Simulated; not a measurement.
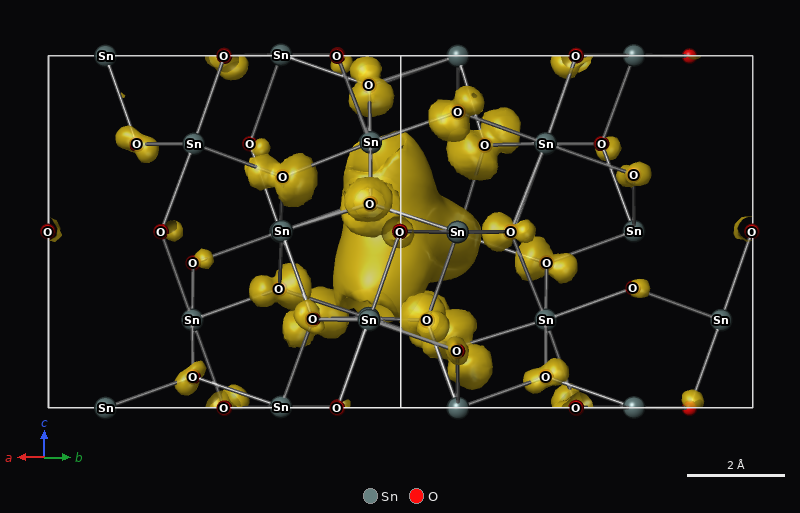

An oxygen vacancy in SnO2 (48-site supercell, relaxed). Density of the Kohn–Sham states between −0.90 and −0.29 eV from the Fermi level (set midway between the highest filled and lowest empty level), scaled to one electron: yellow surface at 0.01 1/Å³, in the supercell (defect at the centre) seen along [110].

Host space group Pa-3; k mesh 2×2×2, Gaussian smearing of 0.05 eV; spin-polarised. The host cell comes from a database of computed structures, not from a measurement. Periodic copies of the defect are only 9.0 Å apart, so its states may overlap. The defect started at one place with small seeded moments; other sites and spin states weren't tried.

All numbers below come from an electronic-structure code, DFT PBE, scalar-relativistic, plane waves, PAW.

Core electrons are frozen (PAW), so the fields are smoothed inside the atomic spheres.

Describe this state.

The summed density of these states has much of its density in the empty site itself. Atomic cells share that density out among the neighbours: about 30 % lies on the three atoms within 2.2 Å of the site, out of 47. The largest shares are on three Sn atoms 2.1 Å from the site (30 % together) and three O atoms 2.7 Å from the site (20 % together). Projected on a minimal set of atomic orbitals, a measure other than the cells, its character is O 2p (50 %), Sn 5p (20 %) and Sn 5s (20 %). The window holds 1.8 one-electron states a cell. The perfect supercell's gap on this k mesh is 0.6 eV (semilocal functionals narrow gaps, and a coarse mesh can miss the band edges).

Run times: 3.1 min (state densities), 6.8 s (perfect supercell) and 2.5 min (neutral defect), on 4 threads of Arm Neoverse V2 (shared host).
